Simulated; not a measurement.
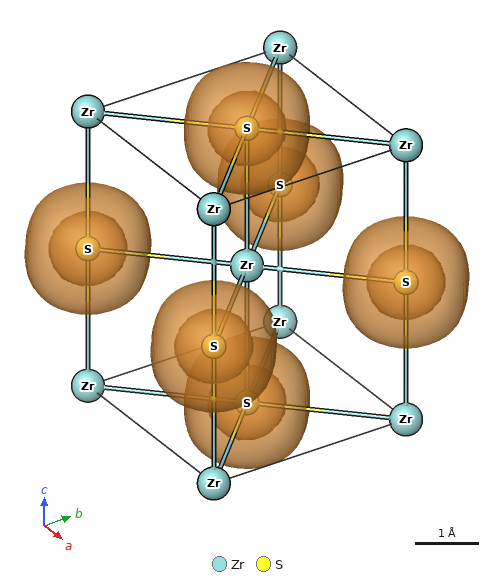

Figure 1: ZrS. Isosurface of the electron localisation function at 0.75 (orange), seen at an oblique angle. Only the valence region is drawn (cores and ρ < 0.01 e/Å³ removed). Sticks mark near contacts.

Space group I4/mmm; changed on purpose from its base cell (strain along c alone, the other axes held, atoms relaxed: -2.0 %); computed pressure about 3 GPa in this cell.

The calculation used an electronic-structure code, DFT PBEsol, scalar-relativistic, plane waves, PAW.

Core electrons are frozen (PAW), and the valence fields are smoothed inside the atomic spheres.

### What do the ELF domains correspond to?

The surface consists of two regions wrapped around S (the valence shell of each), counted in one cell of 4 atoms. Regions shared between cells count once.

Values along some short contacts:
Zr–S (2.53 Å): the ELF peaks at about 0.85 in the valence shell of S, 0.8 Å from its nucleus, and is about 0.25 at the midpoint (no localised pair shows between them). Zr–S (2.58 Å): the ELF peaks at about 0.80 in the valence shell of S, 0.8 Å from its nucleus, and is about 0.25 at the midpoint: no localised pair shows between them.

The PBEsol single point behind this (4 atoms in its input) took 24 s of wall time on one thread of Arm Neoverse V2, with a peak memory of 0.53 GiB. The command was `dft run input.yaml --threads 1 --pin off --max-ram 2560MiB --backend cpu --events-out ev --progress --plain --runs-dir out`. The host was shared, so the time is rough. The program was a development build.
